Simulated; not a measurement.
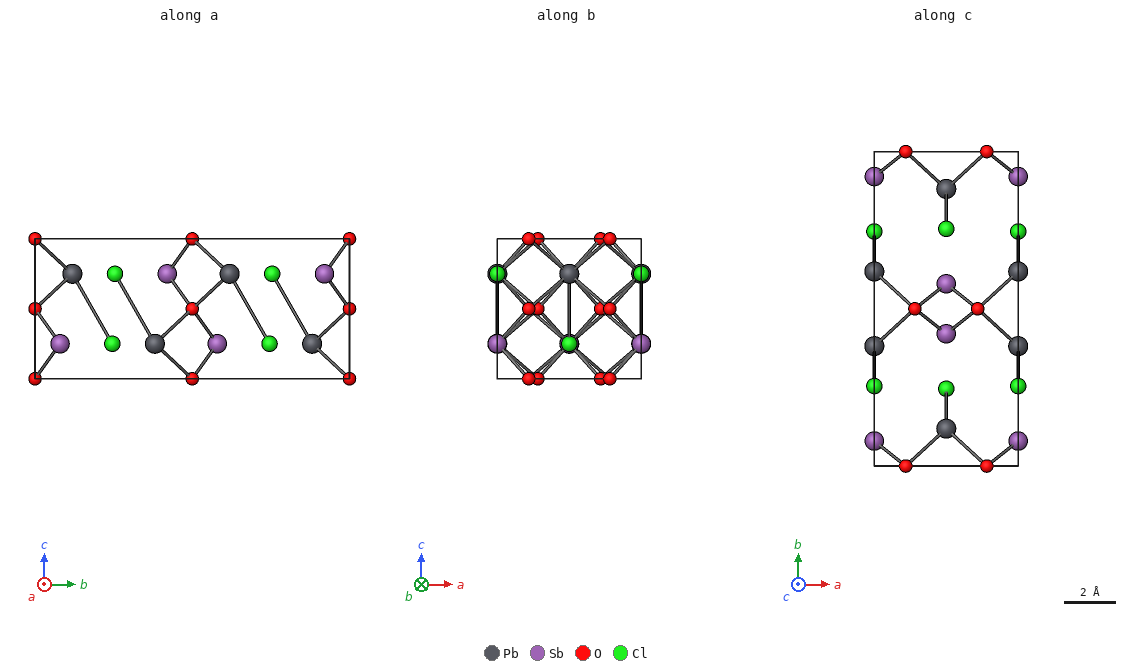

View along the a axis, along the b axis and along the c axis, drawn as a ball-and-stick model. Atoms at the boundary of the conventional unit cell (the box) are drawn once for each face, edge or corner they touch.

Cell parameters: a = 5.648 Å, b = 12.343 Å, c = 5.492 Å, α = 90.00°, β = 90.00°, γ = 90.00°.

Connected in the drawing: Cl–Pb up to 3.22 Å, O–Pb up to 2.76 Å, O–Sb up to 2.63 Å (cut-off distances).

The composition is SbPbClO2.

Which of the Bravais lattices applies?

Base-centred orthorhombic.

Name the space group.

Cmcm (No. 63), with Pb on 4c, Sb on 4c, O on 8e and Cl on 4c.

The model is a structure as deposited in the Crystallography Open Database, scaled to 102.4 % of the listed volume; its atoms and cell weren't optimised. The program was used for an electronic-structure calculation on it.

At this level of theory the cell isn't at rest (force components up to 1.0 eV/Å), so its distances can differ from those at equilibrium, the more so the softer the solid.

Timing: the run behind this (10 atoms in its input) took 66 s on one thread (processor not recorded). The program was a development build.
